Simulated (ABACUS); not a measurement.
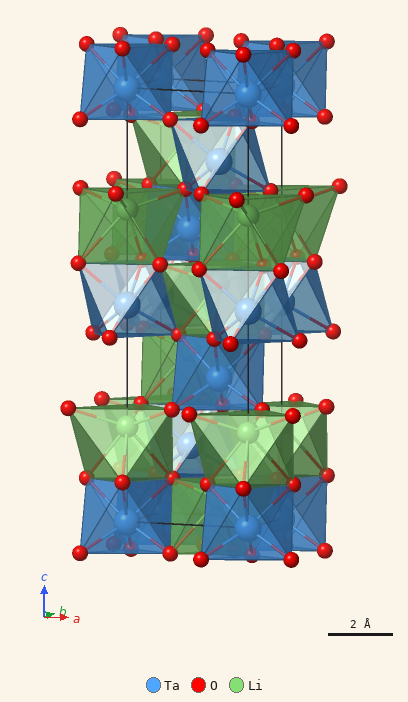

**Figure 1.** The structure (polyhedral view of the cell 3 times as large as that of the calculation, set on its symmetry axes, seen at an oblique angle; polyhedra are completed across the faces of the cell). An atom can appear more than once, as a periodic image.

Band-structure run of LiTaO3 (part 1 of 2)

System: LiTaO3 (R3c, 10 atoms in the cell).
Method: Kohn-Sham DFT of a periodic cell, PBEsol, PseudoDojo NC SR 0.4.1 PBE standard, no spin polarisation (ABACUS 3.10.1).

The structure derives from an entry of the Crystallography Open Database. It belongs to a series of runs on one base structure; here: bands on the converged density.

## The input
```
INPUT_PARAMETERS
suffix              LiTaO3
calculation         nscf
basis_type          pw
pseudo_dir          ./
symmetry            -1
dft_functional      pbesol
ecutwfc             84.0
pseudo_rcut         7
nspin               1
nbands              47
ks_solver           dav
smearing_method     fd
smearing_sigma      0.00367493
scf_thr             1e-08
scf_nmax            100
mixing_type         broyden
mixing_beta         0.7
init_chg            file
pw_diag_thr         1e-07
out_band            1
kpar                4
```

## File STRU
```
ATOMIC_SPECIES
Ta 180.9479 Ta.upf
O 15.9990 O.upf
Li 6.9400 Li.upf

LATTICE_CONSTANT
1.8897261246

LATTICE_VECTORS
2.5770000000 1.4878316437 4.5943333333
-2.5770000000 1.4878316437 4.5943333333
0.0000000000 -2.9756632874 4.5943333333

ATOMIC_POSITIONS
Direct

Ta
0.0
2
0.5009000000 0.5009000000 0.5009000000 1 1 1
0.0009000000 0.0009000000 0.0009000000 1 1 1

O
0.0
6
0.6192700000 0.2264300000 0.8637000000 1 1 1
0.8637000000 0.6192700000 0.2264300000 1 1 1
0.2264300000 0.8637000000 0.6192700000 1 1 1
0.3637000000 0.7264300000 0.1192700000 1 1 1
0.7264300000 0.1192700000 0.3637000000 1 1 1
0.1192700000 0.3637000000 0.7264300000 1 1 1

Li
0.0
2
0.7807999999 0.7807999999 0.7807999999 1 1 1
0.2807999999 0.2807999999 0.2807999999 1 1 1
```

## File KPT
```
K_POINTS
13
Line
0.00000000 0.00000000 0.00000000 6 // G
0.50000000 0.00000000 0.00000000 6 // L
0.50000000 0.23658182 -0.23658182 1 // B1
0.76341818 0.50000000 0.23658182 6 // B
0.50000000 0.50000000 0.50000000 6 // Z
0.00000000 0.00000000 0.00000000 6 // G
0.36829091 0.00000000 -0.36829091 1 // X
0.63170909 0.36829091 0.00000000 6 // Q
0.50000000 0.50000000 0.00000000 6 // F
0.63170909 0.63170909 0.23658182 6 // P1
0.50000000 0.50000000 0.50000000 1 // Z
0.50000000 0.00000000 0.00000000 6 // L
0.76341818 0.36829091 0.36829091 1 // P
```

Command:
```bash
OMP_NUM_THREADS=1 mpirun -np 4 abacus > log
```

## The program's output
```
ABACUS v3.10.1

               Atomic-orbital Based Ab-initio Computation at UStc

 ------------------------------------------------------------------------------------

 READING GENERAL INFORMATION
                           global_out_dir = OUT.LiTaO3/
                           global_in_card = INPUT
                               pseudo_dir = ./
                              orbital_dir =
                                    DSIZE = 4
                                    GSIZE = 1

 READING UNITCELL INFORMATION
                                    ntype = 3
                  lattice constant (Bohr) = 1.88973
              lattice constant (Angstrom) = 1

 READING ATOM TYPE 1
                               atom label = Ta
                      L=0, number of zeta = 1
                      L=1, number of zeta = 1
                      L=2, number of zeta = 1
             number of atom for this type = 2

 READING ATOM TYPE 2
                               atom label = O
                      L=0, number of zeta = 1
                      L=1, number of zeta = 1
                      L=2, number of zeta = 1
             number of atom for this type = 6

 READING ATOM TYPE 3
                               atom label = Li
                      L=0, number of zeta = 1
                      L=1, number of zeta = 1
                      L=2, number of zeta = 1
             number of atom for this type = 2

                        TOTAL ATOM NUMBER = 10
DIRECT COORDINATES
    atom                   x                   y                   z     mag                  vx                  vy                  vz
taud_Ta1            0.5009000000        0.5009000000        0.5009000000  0.0000        0.0000000000        0.0000000000        0.0000000000
taud_Ta2            0.0009000000        0.0009000000        0.0009000000  0.0000        0.0000000000        0.0000000000        0.0000000000
taud_O1            0.6192700000        0.2264300000        0.8637000000  0.0000        0.0000000000        0.0000000000        0.0000000000
taud_O2            0.8637000000        0.6192700000        0.2264300000  0.0000        0.0000000000        0.0000000000        0.0000000000
taud_O3            0.2264300000        0.8637000000        0.6192700000  0.0000        0.0000000000        0.0000000000        0.0000000000
taud_O4            0.3637000000        0.7264300000        0.1192700000  0.0000        0.0000000000        0.0000000000        0.0000000000
taud_O5            0.7264300000        0.1192700000        0.3637000000  0.0000        0.0000000000        0.0000000000        0.0000000000
taud_O6            0.1192700000        0.3637000000        0.7264300000  0.0000        0.0000000000        0.0000000000        0.0000000000
taud_Li1            0.7807999999        0.7807999999        0.7807999999  0.0000        0.0000000000        0.0000000000        0.0000000000
taud_Li2            0.2807999999        0.2807999999        0.2807999999  0.0000        0.0000000000        0.0000000000        0.0000000000

                          Volume (Bohr^3) = 713.245
                             Volume (A^3) = 105.692

 Lattice vectors: (Cartesian coordinate: in unit of a_0)
               +2.577            +1.48783            +4.59433
               -2.577            +1.48783            +4.59433
                   +0            -2.97566            +4.59433
 Reciprocal vectors: (Cartesian coordinate: in unit of 2 pi/a_0)
            +0.194024            +0.11202          +0.0725531
            -0.194024            +0.11202          +0.0725531
                   +0            -0.22404          +0.0725531
 The esolver type has been set to : ksdft_pw

                PAO radial cut off (Bohr) = 7

 Read in pseudopotential file is Ta.upf
                     pseudopotential type = NC
          exchange-correlation functional = PBE
                 nonlocal core correction = 1
                        valence electrons = 13
                                     lmax = 3
                           number of zeta = 4
                     number of projectors = 8
                           L of projector = 0
                           L of projector = 0
                           L of projector = 1
                           L of projector = 1
                           L of projector = 2
                           L of projector = 2
                           L of projector = 3
                           L of projector = 3
 XC functional updated to : pbesol
          exchange-correlation functional = PBESOL
                PAO radial cut off (Bohr) = 7

 Read in pseudopotential file is O.upf
                     pseudopotential type = NC
          exchange-correlation functional = PBE
                 nonlocal core correction = 1
                        valence electrons = 6
                                     lmax = 2
                           number of zeta = 2
                     number of projectors = 5
                           L of projector = 0
                           L of projector = 0
                           L of projector = 1
                           L of projector = 1
                           L of projector = 2
 XC functional updated to : pbesol
          exchange-correlation functional = PBESOL
                PAO radial cut off (Bohr) = 7

 Read in pseudopotential file is Li.upf
                     pseudopotential type = NC
          exchange-correlation functional = PBE
                 nonlocal core correction = 0
                        valence electrons = 3
                                     lmax = 1
                           number of zeta = 2
                     number of projectors = 4
                           L of projector = 0
                           L of projector = 0
                           L of projector = 1
                           L of projector = 1
 XC functional updated to : pbesol
          exchange-correlation functional = PBESOL
     initial pseudo atomic orbital number = 48

 SETUP THE ELECTRONS NUMBER
            electron number of element Ta = 13
      total electron number of element Ta = 26
             electron number of element O = 6
       total electron number of element O = 36
            electron number of element Li = 3
      total electron number of element Li = 6
            AUTOSET number of electrons:  = 68
                           occupied bands = 34
                                   NBANDS = 47
                                   NLOCAL = 90

%%%%%%%%%%%%%%%%%%%%%%%%%%%%%%%%%%%%%%%%%%%%%%%%%%%%%%%%%%%%%%%%%%%%%%%%%%%%%%%%%%%%%%%%%%%%%%%%%%%%%%%%%%
 Warning: the number of valence electrons in pseudopotential > 5 for Ta: [Xe] 4f14 5d3 6s2
 Warning: the number of valence electrons in pseudopotential > 1 for Li: [He] 2s1
 Pseudopotentials with additional electrons can yield (more) accurate outcomes, but may be less efficient.
 If you're confident that your chosen pseudopotential is appropriate, you can safely ignore this warning.
%%%%%%%%%%%%%%%%%%%%%%%%%%%%%%%%%%%%%%%%%%%%%%%%%%%%%%%%%%%%%%%%%%%%%%%%%%%%%%%%%%%%%%%%%%%%%%%%%%%%%%%%%%

 SETUP THE PLANE WAVE BASIS
 energy cutoff for charge/potential (unit:Ry) = 336
            fft grid for charge/potential = [ 64, 64, 64 ]
                        fft grid division = [ 1, 1, 1 ]
        big fft grid for charge/potential = [ 64, 64, 64 ]
                                     nbxx = 262144
                                     nrxx = 262144

 SETUP PLANE WAVES FOR CHARGE/POTENTIAL
                    number of plane waves = 74229
                         number of sticks = 2381

 PARALLEL PW FOR CHARGE/POTENTIAL
     PROC   COLUMNS(POT)             PW
        1           2381          74229
 --------------- sum -------------------
        1           2381          74229
                            number of |g| = 5007
                                  max |g| = 30.3921
                                  min |g| = 0

----------- Double Check Mixing Parameters Begin ------------
mixing_type: broyden
mixing_beta: 0.7
mixing_gg0: 1
mixing_gg0_min: 0.1
mixing_ndim: 8
----------- Double Check Mixing Parameters End ------------

 SETUP K-POINTS
                                    nspin = 1
                                   nkstot = 58
K-POINTS DIRECT COORDINATES
 KPOINTS    DIRECT_X    DIRECT_Y    DIRECT_Z  WEIGHT
       1  0.00000000  0.00000000  0.00000000  1.0000
       2  0.08333333  0.00000000  0.00000000  1.0000
       3  0.16666667  0.00000000  0.00000000  1.0000
       4  0.25000000  0.00000000  0.00000000  1.0000
       5  0.33333333  0.00000000  0.00000000  1.0000
       6  0.41666667  0.00000000  0.00000000  1.0000
       7  0.50000000  0.00000000  0.00000000  1.0000
       8  0.50000000  0.03943030 -0.03943030  1.0000
       9  0.50000000  0.07886061 -0.07886061  1.0000
      10  0.50000000  0.11829091 -0.11829091  1.0000
      11  0.50000000  0.15772121 -0.15772121  1.0000
      12  0.50000000  0.19715152 -0.19715152  1.0000
      13  0.50000000  0.23658182 -0.23658182  1.0000
      14  0.76341818  0.50000000  0.23658182  1.0000
      15  0.71951515  0.50000000  0.28048485  1.0000
      16  0.67561212  0.50000000  0.32438788  1.0000
      17  0.63170909  0.50000000  0.36829091  1.0000
      18  0.58780606  0.50000000  0.41219394  1.0000
      19  0.54390303  0.50000000  0.45609697  1.0000
      20  0.50000000  0.50000000  0.50000000  1.0000
      21  0.41666667  0.41666667  0.41666667  1.0000
      22  0.33333333  0.33333333  0.33333333  1.0000
      23  0.25000000  0.25000000  0.25000000  1.0000
      24  0.16666667  0.16666667  0.16666667  1.0000
      25  0.08333333  0.08333333  0.08333333  1.0000
      26  0.00000000  0.00000000  0.00000000  1.0000
      27  0.06138182  0.00000000 -0.06138182  1.0000
      28  0.12276364  0.00000000 -0.12276364  1.0000
      29  0.18414546  0.00000000 -0.18414546  1.0000
      30  0.24552727  0.00000000 -0.24552727  1.0000
[... 28 further k points ...]

           k-point number in this process = 15
       minimum distributed K point number = 14

[... K-POINTS CARTESIAN COORDINATES: 15 rows ...]

[... K-POINTS DIRECT COORDINATES: 15 rows ...]

 SETUP PLANE WAVES FOR WAVE FUNCTIONS
     energy cutoff for wavefunc (unit:Ry) = 84
              fft grid for wave functions = [ 64, 64, 64 ]
                    number of plane waves = 10761
                         number of sticks = 651

 PARALLEL PW FOR WAVE FUNCTIONS
     PROC   COLUMNS(POT)             PW
        1            651          10761
 --------------- sum -------------------
        1            651          10761

 SETUP NONLOCAL PSEUDOPOTENTIALS IN PLANE WAVE BASIS
 Ta non-local projectors:
 projector 1 L=0
 projector 2 L=0
 projector 3 L=1
 projector 4 L=1
 projector 5 L=2
 projector 6 L=2
 projector 7 L=3
 projector 8 L=3
 O non-local projectors:
 projector 1 L=0
 projector 2 L=0
 projector 3 L=1
 projector 4 L=1
 projector 5 L=2
 Li non-local projectors:
 projector 1 L=0
 projector 2 L=0
 projector 3 L=1
 projector 4 L=1
      TOTAL NUMBER OF NONLOCAL PROJECTORS = 158

 Init Non-Local PseudoPotential table :
 Init Non-Local-Pseudopotential done.

                                     npwx = 9292

 Make real space PAO into reciprocal space.
       max mesh points in Pseudopotential = 701
     dq(describe PAO in reciprocal space) = 0.01
                                    max q = 1104

 number of pseudo atomic orbitals for Ta is 4
WARNING: norm of atomic wavefunction # 3 of atomic type Ta is 0.99842, renormalized
WARNING: norm of atomic wavefunction # 4 of atomic type Ta is 0.994991, renormalized

 number of pseudo atomic orbitals for O is 2
WARNING: norm of atomic wavefunction # 2 of atomic type O is 0.999977, renormalized

 number of pseudo atomic orbitals for Li is 2
WARNING: norm of atomic wavefunction # 2 of atomic type Li is 0.9729, renormalized

 -------------------------------------------
 NONSELF-CONSISTENT
 -------------------------------------------
                                 init_chg = file
 try to read charge from file
 Read in the charge density: OUT.LiTaO3//LiTaO3-CHARGE-DENSITY.restart

 PW ALGORITHM --------------- ION=   1  ELEC=   1--------------------------------

 k(1/58) Iter steps (avg)=36 threshold=1e-07
 k(2/58) Iter steps (avg)=22 threshold=1e-07
 k(3/58) Iter steps (avg)=19 threshold=1e-07
 k(4/58) Iter steps (avg)=27 threshold=1e-07
 k(5/58) Iter steps (avg)=22 threshold=1e-07
 k(6/58) Iter steps (avg)=23 threshold=1e-07
 k(7/58) Iter steps (avg)=17 threshold=1e-07
 k(8/58) Iter steps (avg)=17 threshold=1e-07
 k(9/58) Iter steps (avg)=17 threshold=1e-07

 k(10/58) Iter steps (avg)=17 threshold=1e-07

 k(11/58) Iter steps (avg)=17 threshold=1e-07

 k(12/58) Iter steps (avg)=17 threshold=1e-07

 k(13/58) Iter steps (avg)=17 threshold=1e-07
 k(14/58) Iter steps (avg)=17 threshold=1e-07
 k(15/58) Iter steps (avg)=15 threshold=1e-07
[... levels at 15 k points of this process ...]

 Density error is 0.00000000000
                          Error Threshold = 1.00000000000e-07
```
